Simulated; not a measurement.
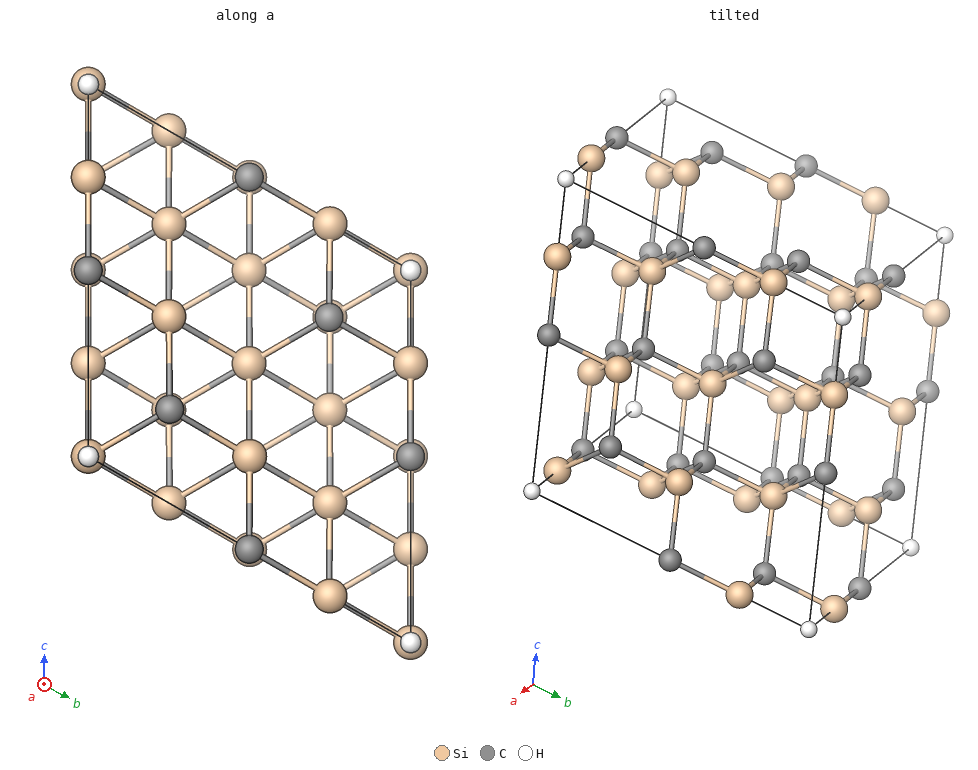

Shown here is a ball-and-stick view of the crystal, taken along the a axis and slightly off an axis. The frame is the simulation cell; atoms at its boundary are shown with their periodic copies.

Si₁₆HC₁₆, a = 7.59 Å, b = 7.59 Å, c = 7.59 Å, α = 109.47°, β = 109.47°, γ = 109.47°.

Theory: DFT PBE, scalar-relativistic, plane waves, PAW. Numerical settings: a kinetic-energy cutoff of 420 eV, 2×2×2 k-mesh, Gaussian smearing of 0.02 eV, collinear spins.

Is the electronic structure metallic or gapped?

Answer. A semiconductor at this level, with a gap of 0.12 eV on the k-mesh (the true edges may lie between mesh points, so the gap can be somewhat smaller).

The cell started as a structure listed in the Materials Project, repeated into a supercell with a point defect put in. Later steps of the study changed the cell or its atoms. A calculation with the program used it as input.

A run of the PBE path search behind this (33 atoms in its input) took 20 min (wall time) on 4 threads of Intel Xeon Platinum 8488C (Sapphire Rapids), with a peak memory of 2.7 GiB. The host was shared, so the time is rough. The program was a development build.
